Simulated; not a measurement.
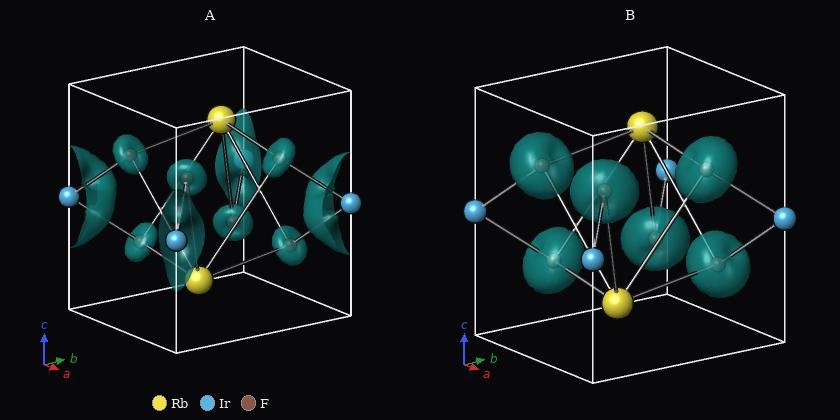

Rb2IrF6: densities of the states in two energy windows, as isosurfaces (each at a level of its own) in the conventional cell.

Space group P-3m1; not relaxed (largest force 0.7 eV/Å); the calculation finds a residual pressure of about 5 GPa at this fixed cell. It comes out metallic at this level (no spin, no Hubbard term), which in such compounds can be an artefact. Spin-orbit coupling, left out here, splits and shifts the levels of such heavy elements, by tenths of an eV up to several eV.

Method: DFT PBE, scalar-relativistic, plane waves, PAW.

The plotted fields are those of the smooth pseudo-waves, so they aren't physical inside the PAW spheres.

```xyz
9
Lattice="5.9718 0.0000 0.0000 -2.9859 5.1717 0.0000 0.0000 0.0000 4.7939" Properties=species:S:1:pos:R:3 pbc="T T T"
Rb    2.9859    1.7239    0.9750
Rb    0.0000    3.4478    3.8189
Ir    0.0000    0.0000    2.3969
F     0.0000    1.6188    1.3413
F     1.5840    4.3624    1.3413
F    -1.5840    4.3624    1.3413
F     1.4019    0.8094    3.4526
F     2.9859    3.5530    3.4526
F     4.5699    0.8094    3.4526
```

**The windows, about the Fermi level, are −4.2 to −3.2 eV and −0.22 to +0.07 eV. Which panel shows which?**

Panel A: −0.22 to +0.07 eV, a separate group of bands that crosses the Fermi level, mainly Ir 5d (65 %) and F 2p (35 %).
Panel B: −4.2 to −3.2 eV, a separate group of bands, mainly F 2p (over 95 %).
The characters are Löwdin shares on a minimal set of atomic orbitals.

Run times: of two timed runs behind this (inputs of 9 atoms), the shorter took 5.6 s of wall time and the longer 31 s, on 2 threads of Arm Neoverse V2. Launch command: `dft run input.yaml --threads 2 --pin off --max-ram 4096MiB --backend cpu --events-out ev --progress --plain --runs-dir out`. The hosts were shared, and the program was a development build.
